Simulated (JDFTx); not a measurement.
**A series of single points on Cu**

System: Cu (Fm-3m, 1 atom in the cell).
Method: Kohn-Sham DFT of a periodic cell, r2SCAN, SG15-PBE-1.2, no spin polarisation (JDFTx 1.7.0 (patched build)).

The 7 runs differ only in the geometry, by an even scaling of the cell at fixed fractional positions. The structure derives from an entry of the Crystallography Open Database.

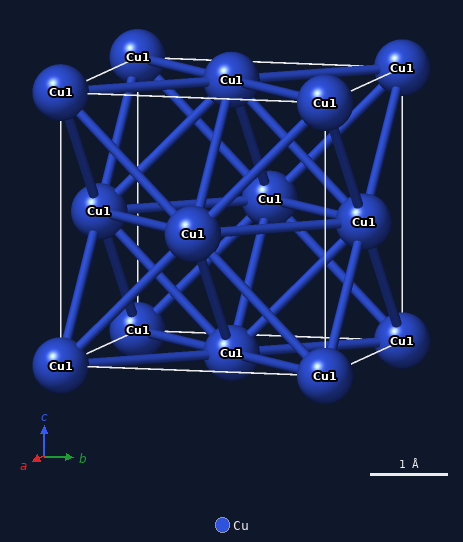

Figure 1. The structure of run 4 (ball-and-stick view of the cell 4 times as large as that of the calculation, set on its symmetry axes, seen slightly off an axis; atoms are numbered from 1 in the order of the input). An atom can appear more than once, as a periodic image.

### Input of run 4
```
lattice Face-Centered Cubic 6.8313599405
coords-type Lattice
ion Cu     0.0000000000     0.0000000000     0.0000000000 1

ion-species pseudo/Cu.upf
elec-cutoff 50
elec-ex-corr mgga-x-r2scan mgga-c-r2scan
kpoint-folding 13 13 13
elec-smearing Fermi 0.0018374661
elec-n-bands 15
electronic-SCF nIterations 100 energyDiffThreshold 1e-09
electronic-minimize nIterations 30 energyDiffThreshold 1e-7
forces-output-coords Cartesian

dump-name run.$VAR
dump End Ecomponents EigStats BandEigs Kpoints Forces Stress
```

Command:
```bash
jdftx -c 1 -i Cu.in -o Cu.out
```

Lattice vectors (Å) and fractional positions of run 4:
```
   0.000000    1.807500    1.807500
   1.807500    0.000000    1.807500
   1.807500    1.807500    0.000000
Cu  0.000000  0.000000  0.000000
```

Run 5 has the same physical settings and fractional positions; its lattice vectors (Å) are:
```
   0.000000    1.819471    1.819471
   1.819471    0.000000    1.819471
   1.819471    1.819471    0.000000
```

### Results, with one run withheld

| run | volume per atom (Å³) | free energy per atom, from the lowest run given (meV) | pressure (GPa) |
| --- | --- | --- | --- |
| 1 | 11.102 | 7.18 | 5.98 |
| 2 | 11.338 | 1.00 | 2.26 |
| 3 | 11.574 | 0.00 | −1.09 |
| 4 | 11.810 | 3.58 | −3.99 |
| 5 | 12.047 | ? | ? |
| 6 | 12.283 | 22.39 | −8.86 |
| 7 | 12.519 | 36.71 | −10.81 |

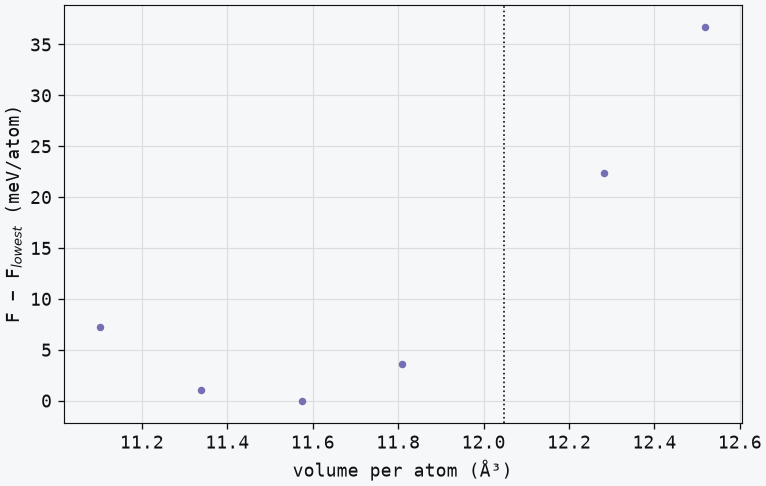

Figure 2. Free energy per atom of the runs given; the dotted line marks run 5.

Estimate the energy of run 5 from the others.

A cubic polynomial in V^(−2/3) (the Birch–Murnaghan form), fitted to the 6 runs given, misses them by at most 0.01 meV per atom. With x = V^(−2/3) − 0.19344 Å⁻², it reads F = 2.3397 − 1814.8 x + 3.212e+05 x² + 9.0892e+05 x³ (meV per atom). At run 5 it gives 11.22 meV per atom, and the run itself gives 11.21. The slope of the fit gives a pressure −dF/dV of −6.43 GPa there, and the run prints −6.55 GPa. The two needn't agree exactly: the fit is approximate, and the printed stress carries an error of its own. The fit has its minimum at 11.504 Å³ per atom, where V d²F/dV² gives 157 GPa: the bulk modulus at this level, since symmetry fixes the shape and the positions.

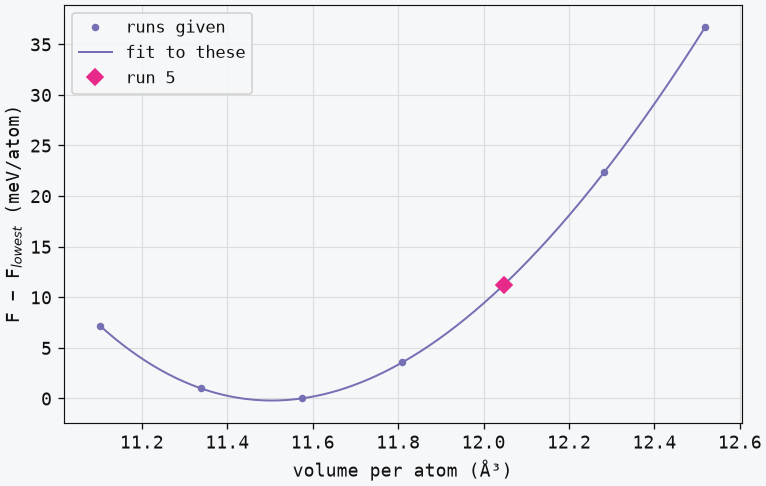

Figure 3. The fit and the withheld run.

### Some lines of the output (run 5)
```
[...]
unit cell volume = 81.2946
     Etot =     -182.6233854927098719
        F =     -182.6234860749523250
	HOMO-LUMO gap: +0.008717
	Optical gap  : +0.071706 at state 39 ( [ +0.000000 +0.307692 +0.461538 ] spin 0 )
```

Notes: Points of doubt noted for this run: metagga forces on grid.

Run times: 7 timed runs behind this (r2SCAN equation of state) took 3.4 to 4.3 min of wall time each (median 4 min), on one thread of Arm Neoverse V2. The hosts were shared, so the times are rough.
